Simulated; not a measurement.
**Geometry relaxation, with input and output: AlAs (part 2 of 2)**

AlAs (slab, 6 atoms in the cell); DFT PBEsol, scalar-relativistic, plane waves, PAW, no spin polarisation; cutoff 420 eV, 9×9×1 k-mesh, Gaussian smearing of 0.05 eV. The structure derives from an entry of the Crystallography Open Database. The input holds or restrains some coordinates. It belongs to a series of runs on one base structure; here: clean slab, lower half held.

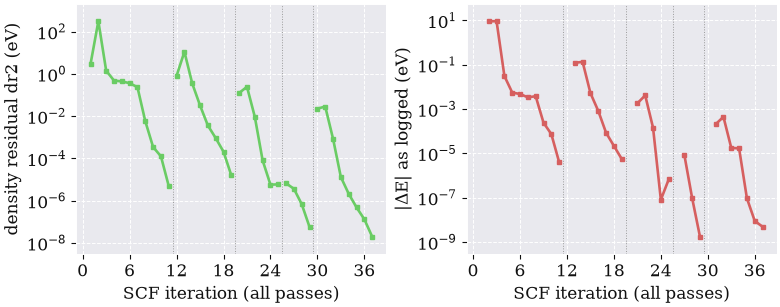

Fig. 1: Convergence of the self-consistent field: density residual dr2 and size of the energy change against the SCF iteration. The dotted lines part the SCF passes of the relaxation: geometry steps, rejected trials and re-solves on a re-selected basis. The 5 passes take 4 to 11 iterations each, 37 in all.

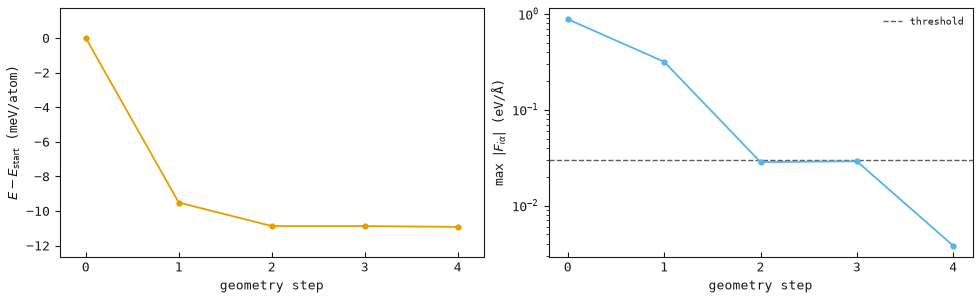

Fig. 2: Progress of the restrained relaxation, step by step (the first geometry is step 0 here and step 1 in the log).

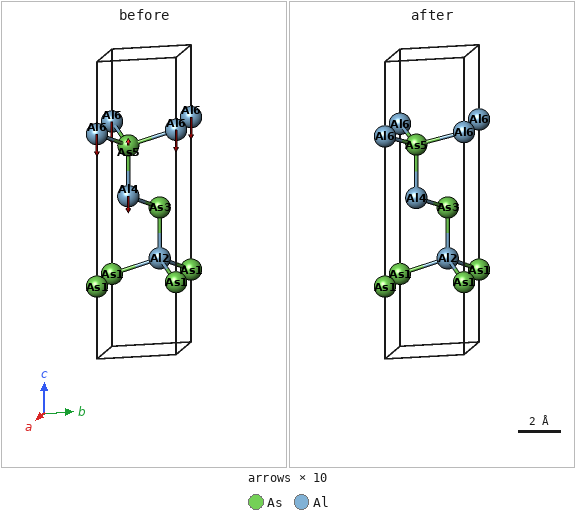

Fig. 3: Before (left) and after (right) the restrained relaxation, at one scale (ball-and-stick view of the cell of the calculation, with the vacuum cut short, seen slightly off an axis). The red arrows give the displacements, magnified 10 times. The energy falls by 10.9 meV per atom in 4 geometry steps. The largest force component left free by the constraints goes from 0.88 to 0.0038 eV/Å. Al6 moves most: 0.11 Å. Largest moves by element: Al 0.11 Å, As 0.04 Å. The lattice vectors keep their values. Distances before and after: Al4–As5 2.457 → 2.578 Å, As5–Al6 2.457 → 2.412 Å, As3–Al4 2.457 → 2.430 Å. Among the angles that change: Al4–As5–Al6 109.5° → 106.2°, Al6–As5–Al6 109.5° → 112.5°, As5–Al6–As5 109.5° → 112.5°. (Atoms are counted from 1 in the order of the input.)

```
SCF converged after 8 iterations
Free energy (F): -16012.892875 eV
Harris-Foulkes:  -16012.892875 eV  (|F-HF|=2.31e-8)
Internal energy: -16012.888305 eV  (E = F + TS)
E sigma→0 (E₀):  -16012.890590 eV
Entropy (-TS):   -0.004571 eV (-0.762 meV/atom)
Fermi energy:    0.040842 eV
Dipole field:    D = 0.107275 V/Å  (p = 0.201460 e·Å, saw-weighted, corrected)
Work function:   Φ+ = 3.2888 eV   Φ− = 5.9033 eV
Levels:          The Fermi level and band energies are counted from a zero that moves with the ramp; work functions are not
--- Per-component energies (eV) ---
  E_band       = -1175.943576
  E_kinetic    = 376.250052
  E_local      = -35170.746991  (includes V_loc(G=0)·N_el)
  E_nonlocal   = -1972.816478
  E_hartree    = 17614.920546
  E_xc         = -351.494242
  E_vxc        = -321.606025  (∫ρ·V_xc dr)
  E_paw        = -6743.715163  (= ΣΔE_a)
  E_vpaw       = 681.533305  (= ΣTr[D̂ρ^β])
  E_aug_tail   = 0.000016  (compensation charges beyond the density's cutoff)
  E_efield     = 0.010806  (sawtooth field / dipole correction)
  E_vefield    = 1.606698  (∫n·V_field dr)
  E_ewald      = 10231.746448
  E_core_change = 2.956703  (= ΣΔE_core)
  E_smearing   = -0.004571  (= −TS)
  E_closure    = -0.000000  (closes the sum)
  Σ components = -16012.892875   (vs F -16012.892875, Δ=0.00e0)
--- Forces (eV/Å), atoms counted from 1 ---
  atom   1  As     0.00000000    -0.00000000     0.23287039
  atom   2  Al    -0.00000000     0.00000000    -0.77036965
  atom   3  As     0.00000000    -0.00000000     0.53020056
  atom   4  Al     0.00000000     0.00000000     0.00379974
  atom   5  As    -0.00000000    -0.00000000     0.00281057
  atom   6  Al     0.00000000     0.00000000     0.00065961
  max |Σ_I F_I| component: 2.88e-5 eV/Å
--- Band table (eV; the first three rows and the last of 12) ---
  k-point 0: bands = ["-36.0815", "-36.0699", "-36.0699", "-36.0591", "-36.0591", "-35.1582", "-35.1570", "-35.1570", "-35.1456", "-35.1456", "-34.0673", "-34.0661", "-34.0661", "-34.0551", "-34.0551", "-12.9235", "-11.9578", "-10.4126", "-5.6964", "-3.6794", "-2.1823", "-2.1823", "-1.2598", "-1.2598", "-0.9905", "0.1937", "0.1937", "0.4323", "0.9745", "1.8650", "2.8278", "3.1409", "3.1409"]
  k-point 1: bands = ["-36.0814", "-36.0699", "-36.0698", "-36.0591", "-36.0590", "-35.1581", "-35.1570", "-35.1569", "-35.1456", "-35.1456", "-34.0672", "-34.0662", "-34.0661", "-34.0551", "-34.0549", "-12.8235", "-11.8629", "-10.3171", "-5.6264", "-3.7777", "-2.9141", "-2.3701", "-2.2088", "-1.4281", "-0.7747", "-0.5324", "0.0282", "0.5701", "1.5244", "2.4402", "3.0089", "3.3134", "3.5169"]
  k-point 2: bands = ["-36.0812", "-36.0701", "-36.0698", "-36.0591", "-36.0586", "-35.1579", "-35.1570", "-35.1565", "-35.1458", "-35.1455", "-34.0670", "-34.0663", "-34.0660", "-34.0551", "-34.0546", "-12.5426", "-11.5997", "-10.0521", "-5.5312", "-4.6936", "-3.5225", "-3.2834", "-2.7622", "-1.8535", "-1.7945", "-0.3890", "-0.3345", "0.4196", "1.4665", "2.4328", "3.2930", "3.5469", "3.9750"]
  k-point 11: bands = ["-36.0806", "-36.0702", "-36.0699", "-36.0585", "-36.0584", "-35.1573", "-35.1567", "-35.1563", "-35.1457", "-35.1457", "-34.0665", "-34.0664", "-34.0661", "-34.0545", "-34.0545", "-11.6013", "-10.7765", "-9.2202", "-6.5762", "-5.9151", "-5.0744", "-4.5964", "-4.0793", "-3.2037", "-2.5008", "-2.1023", "-0.3017", "0.2082", "2.4446", "2.5296", "3.6719", "4.3584", "4.8033"]
--- Relaxed structure (5 steps of the walk, 5 accepted, 0 SCFs on fresh bases) ---
  F+E_penalty+E_count = -16012.89287515 eV   max|allowed force component| = 3.800e-3 eV/Å
  atoms:
    - { symbol: As, position: [0.0, 0.0, 0.3487677839] }
    - { symbol: Al, position: [0.3333333333333333, 0.6666666666666666, 0.3823749431] }
    - { symbol: As, position: [0.3333333333333333, 0.6666666666666666, 0.48319642040000005] }
    - { symbol: Al, position: [0.6666666666666666, 0.3333333333333333, 0.5133571131091887] }
    - { symbol: As, position: [0.6666666666666666, 0.3333333333333333, 0.6191271575411588] }
    - { symbol: Al, position: [-3.515243149541813e-18, 4.212146417931675e-33, 0.6467176793198797] }
```

### Trajectory as extended XYZ (Å, eV, eV/Å), 5 frames, from step=1 to step=5
```
6
Lattice="4.0125 0.0000 0.0000 -2.0063 3.4750 0.0000 0.0000 0.0000 24.3715" Properties=species:S:1:pos:R:3:forces:R:3 step=1 energy=-16012.82740
As    0.0000    0.0000    8.5000    0.0000   0.0000   0.2342
Al    0.0000    2.3166    9.3191    0.0000   0.0000  -0.6678
As    0.0000    2.3166   11.7762    0.0000   0.0000   0.7160
Al    2.0063    1.1583   12.5953    0.0000   0.0000  -0.7452
As    2.0063    1.1583   15.0525    0.0000   0.0000   0.8809
Al    0.0000    0.0000   15.8715    0.0000   0.0000  -0.4182
6
Lattice="4.0125 0.0000 0.0000 -2.0063 3.4750 0.0000 0.0000 0.0000 24.3715" Properties=species:S:1:pos:R:3:forces:R:3 step=2 energy=-16012.88444
As    0.0000    0.0000    8.5000    0.0000   0.0000   0.2330
Al    0.0000    2.3166    9.3191    0.0000   0.0000  -0.7379
As    0.0000    2.3166   11.7762    0.0000   0.0000   0.5451
Al    2.0063    1.1583   12.5317    0.0000   0.0000  -0.2419
As    2.0063    1.1583   15.0549    0.0000   0.0000   0.3168
Al    0.0000    0.0000   15.7764    0.0000   0.0000  -0.1154
6
Lattice="4.0125 0.0000 0.0000 -2.0063 3.4750 0.0000 0.0000 0.0000 24.3715" Properties=species:S:1:pos:R:3:forces:R:3 step=3 energy=-16012.89258
As    0.0000    0.0000    8.5000    0.0000   0.0000   0.2326
Al    0.0000    2.3166    9.3191    0.0000   0.0000  -0.7637
As    0.0000    2.3166   11.7762    0.0000   0.0000   0.5660
Al    2.0063    1.1583   12.5207    0.0000   0.0000  -0.0171
As    2.0063    1.1583   15.1006    0.0000   0.0000   0.0112
Al    0.0000    0.0000   15.7830    0.0000   0.0000  -0.0284
6
Lattice="4.0125 0.0000 0.0000 -2.0063 3.4750 0.0000 0.0000 0.0000 24.3715" Properties=species:S:1:pos:R:3:forces:R:3 step=4 energy=-16012.89259
As    0.0000    0.0000    8.5000    0.0000   0.0000   0.2326
Al    0.0000    2.3166    9.3191    0.0000   0.0000  -0.7641
As    0.0000    2.3166   11.7762    0.0000   0.0000   0.5662
Al    2.0063    1.1583   12.5207    0.0000   0.0000  -0.0173
As    2.0063    1.1583   15.1006    0.0000   0.0000   0.0115
Al    0.0000    0.0000   15.7830    0.0000   0.0000  -0.0290
6
Lattice="4.0125 0.0000 0.0000 -2.0063 3.4750 0.0000 0.0000 0.0000 24.3715" Properties=species:S:1:pos:R:3:forces:R:3 step=5 energy=-16012.89287
As    0.0000    0.0000    8.5000    0.0000   0.0000   0.2329
Al    0.0000    2.3166    9.3191    0.0000   0.0000  -0.7704
As    0.0000    2.3166   11.7762    0.0000   0.0000   0.5302
Al    2.0063    1.1583   12.5113    0.0000   0.0000   0.0038
As    2.0063    1.1583   15.0891    0.0000   0.0000   0.0028
Al    0.0000    0.0000   15.7615    0.0000   0.0000   0.0007
```

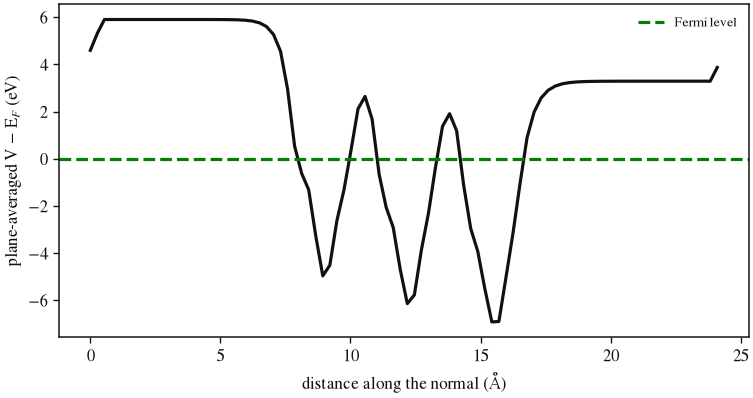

Fig. 4: Plane average of the electrostatic potential energy of an electron across the cell, from the Fermi level. The vacuum level lies 3.29 eV above the Fermi level on the upper side and 5.90 eV on the lower.

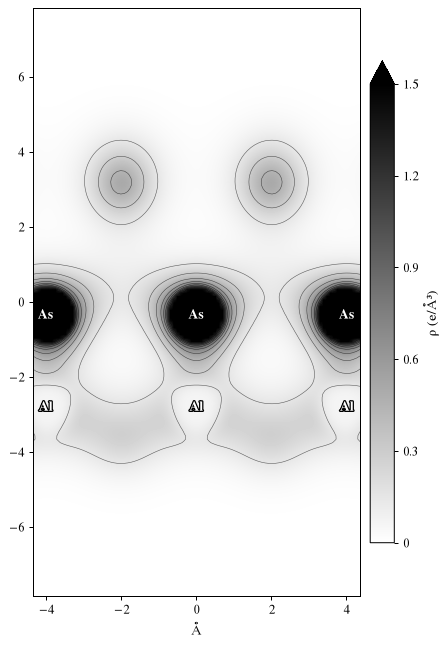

Fig. 5: Valence charge density (pseudo) on the (010) plane of the calculation cell, a cut from vacuum to vacuum. Al–As (2.46 Å): ρ is about 0.44 e/Å³ halfway. The density dies away to nearly zero in the vacuum. The plotted fields are those of the smooth pseudo-waves, so they aren't physical inside the PAW spheres.

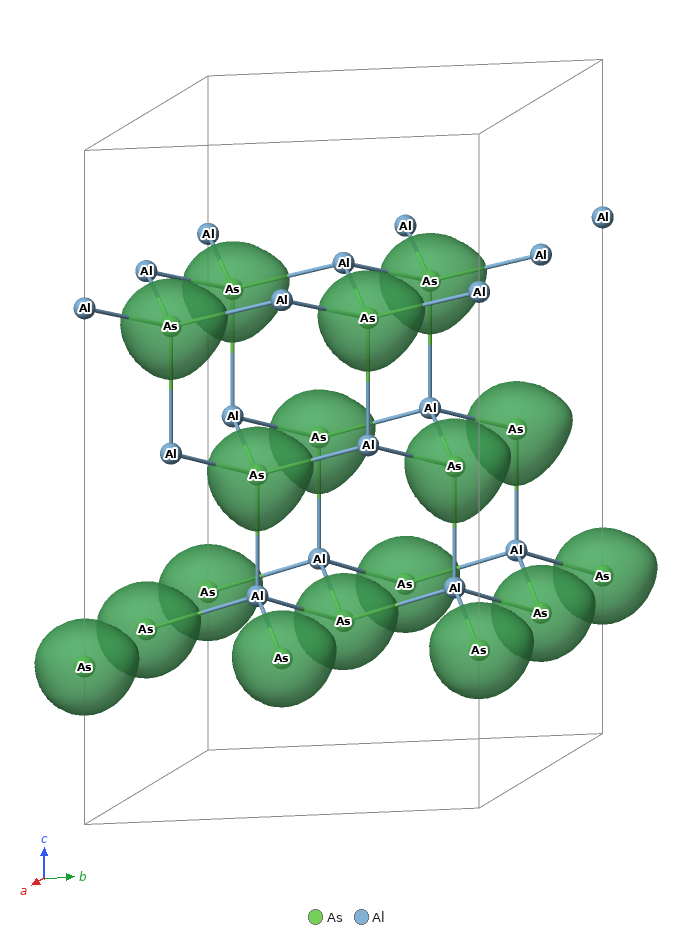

Fig. 6: Isosurface of the valence charge density (pseudo) at 0.5 e/Å³ (green), seen slightly off an axis. Sticks mark near contacts. At this value the density breaks into separate islands; it holds about 65 % of the electrons treated as valence. It is pinched off along the Al–As (2.41 Å), Al–As (2.46 Å) and Al–As (2.58 Å) contacts. On the grid the lowest density along these lines, outside the cores, is 0.37 e/Å³ (Al–As, 2.41 Å), 0.35 e/Å³ (Al–As, 2.46 Å) and 0.26 e/Å³ (Al–As, 2.58 Å).

This output came from the following input.

### Input
```yaml
crystal:
  lattice:
    - [4.012545656, 0.0, 0.0]
    - [-2.006272828, 3.474966472, 0.0]
    - [0.0, 0.0, 24.3715170702]
  atoms:
    - { symbol: As, position: [0.0, 0.0, 0.3487677839] }
    - { symbol: Al, position: [0.3333333333, 0.6666666667, 0.3823749431] }
    - { symbol: As, position: [0.3333333333, 0.6666666667, 0.4831964204] }
    - { symbol: Al, position: [0.6666666667, 0.3333333333, 0.5168035796] }
    - { symbol: As, position: [0.6666666667, 0.3333333333, 0.6176250569] }
    - { symbol: Al, position: [0.0, 0.0, 0.6512322161] }
basis:
  ecutwfc: 420
kpoints:
  mp_grid: { grid: [9, 9, 1] }
hamiltonian:
  xc: pbesol
scf:
  occupations: { method: gaussian, width: 0.05 }
output:
  forces: true
  eigenvalues: true
  write_density: true
  write_potential: true
  elf: true
  volumetric_format: npy
relax:
  adjacent_minimum: "off"
  f_tol: 0.03
  max_steps: 70
  constraints: [{ sites: [0, 1, 2] }]
efield:
  axis: 3
  dipole_correction: true
  ramp_width: 0.04
```

Launched with:
```bash
dft run input.yaml --threads 2 --pin off --max-ram 5120MiB --backend cpu --events-out ev --progress --plain --runs-dir out
```

### Summary

| quantity | value |
| --- | --- |
| outcome | converged under the restraints of the input |
| electrons treated | 54 |
| free energy | −16012.8929 eV |
| work function, top face | 3.29 eV |
| work function, bottom face | 5.90 eV |
| Fermi energy | 0.041 eV |
| gap on the k-point mesh | none (metallic) |
| final volume | 339.82 Å³ |
| work function (upper face) | 3.29 eV |
| largest force (length of the vector) at the end, held atoms and coordinates included | 0.770 eV/Å |
| hardware | 2 threads of Intel Xeon @ 2.50GHz (Skylake/Cascade Lake), 32 GiB of memory available, shared host |
| wall time | 44 s (CPU time 85 s) |
| peak memory | 0.63 GiB |
